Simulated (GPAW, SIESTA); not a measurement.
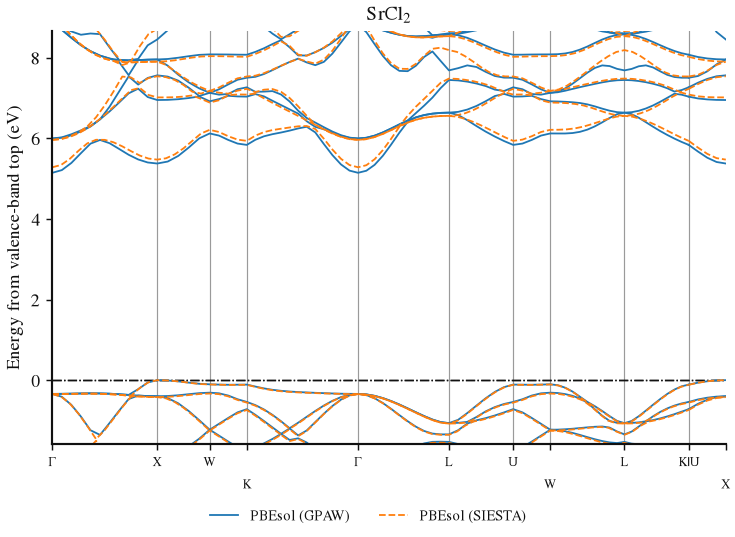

Band structures of fluorite-type SrCl₂, space group Fm-3m, 3 atoms in the primitive cell (cubic a = 6.977 Å), by two programs with one functional on the same cell. Each is counted from its own valence-band top.

Q: How do the runs compare?

A: PBEsol (GPAW) gives a gap of 5.14 eV along the path and PBEsol (SIESTA) gives a gap of 5.28 eV along the path.

Settings. PBEsol (GPAW): PAW data sets generated in the run's folder for this functional, no spin polarisation, no spin-orbit coupling, 7×7×7 k mesh, 600 eV cutoff, Fermi-Dirac smearing of 0.05 eV (GPAW). PBEsol (SIESTA): PseudoDojo 0.4 standard (PBEsol files), no spin polarisation, no spin-orbit coupling, 7×7×7 k mesh, Fermi-Dirac smearing of 0.05 eV (SIESTA).

Bands are joined in order of energy. LDA, GGA and most meta-GGA functionals understate gaps. PBEsol (SIESTA): the basis of atomic orbitals isn't converged, which shifts gaps and empty levels.

Wall time with 3 atoms in the input: PBEsol band structure in GPAW, 2.2 min on one thread of Arm Neoverse V1. The hosts were shared, so the times are rough.
